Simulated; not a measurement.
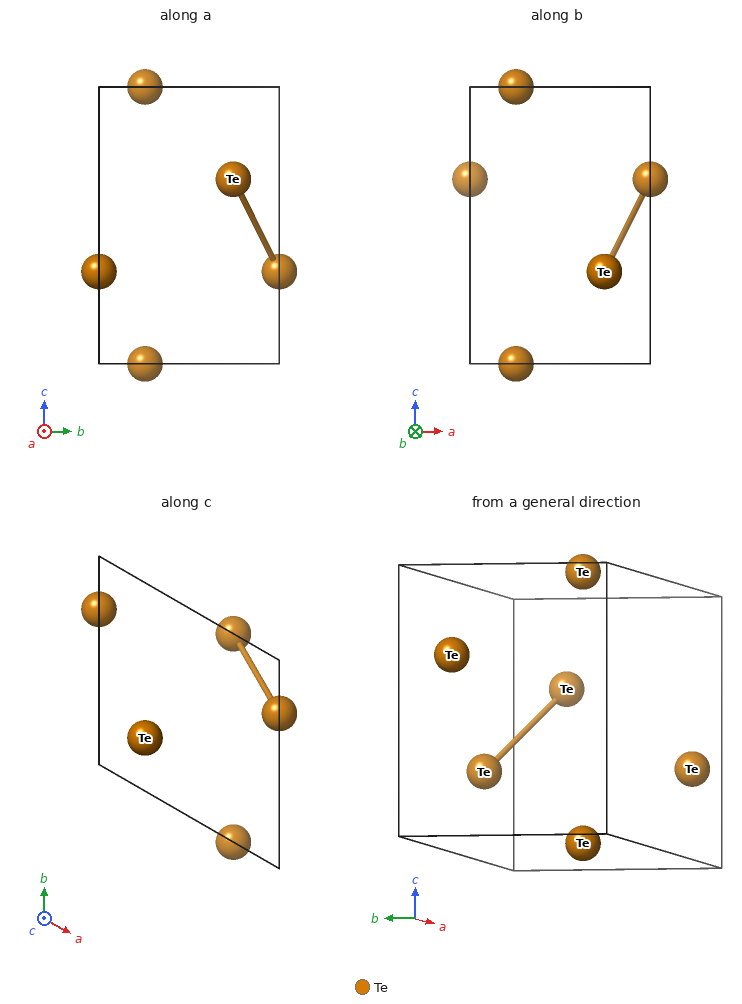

Ball-and-stick representation of a periodic structure, projected along the a axis, along the b axis, along the c axis and from a general direction. The conventional unit cell is drawn as a box.

Counted as bonded: Te–Te up to 3.20 Å (cut-off distances).

Q: How many atoms does the box hold, once sharing is allowed for?

A: 3 (tellurium), counting shared atoms by their share.

Q: Identify the Bravais lattice.

A: Primitive hexagonal lattice; the crystal system is trigonal.

Q: Determine the space group.

A: P3_121 (No. 152), with Te on 3a.

The cell started as a structure as deposited in the Crystallography Open Database. Earlier steps of the study, as a rule a relaxation of our own, may have changed the cell and positions, so they can lie some per cent off the listed ones. It went into a calculation with the program.

A run of the calculation behind this (3 atoms in its input) took 44 s (wall time) on one thread of Arm Neoverse V2, with a peak memory of 0.48 GiB. The host was shared, and the program was a development build.
